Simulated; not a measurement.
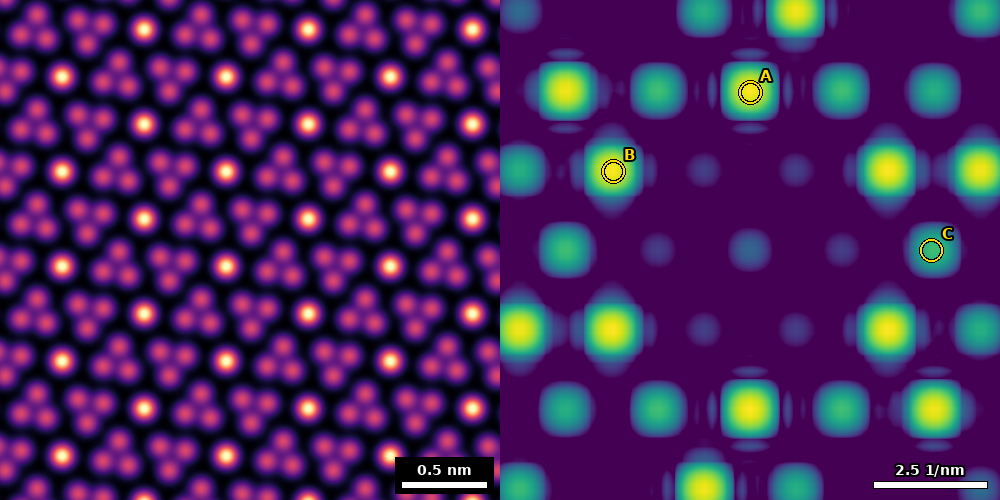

Z-contrast image of Ge (R-3, No. 148) along [001]. Simulated incoherent Z contrast: every atom adds Z^1.8 spread by a probe of 1.06 Å full width; channelling and multiple scattering are left out. The probe carries 15 % of its weight in a tail 2.5 times as wide. The display is stretched by a gamma of 0.8; percentages refer to the linear signal. Structure used: the geometry relaxed with DFT PBEsol, scalar-relativistic, plane waves, PAW.

The right panel is the modulus of the image's Fourier transform on a logarithmic scale.

a = 9.848 Å, b = 9.848 Å, c = 5.858 Å, α = 90.00°, β = 90.00°, γ = 120.00°

### Index the marked spots and give their plane spacings (the zone axis points at the viewer; indices equivalent by symmetry, or all signs reversed, are as good).

A: (030), d = 2.84 Å; B: (-3 3 0), d = 2.84 Å; C: (4 -2 0), d = 2.46 Å. A and B enclose 60°, and every spot obeys the zone law hu + kv + lw = 0 for [001].

Run time: the PBEsol cell relaxation behind this (8 atoms in its input) took 63 s of wall time on 4 threads (processor not recorded). The program was a development build.
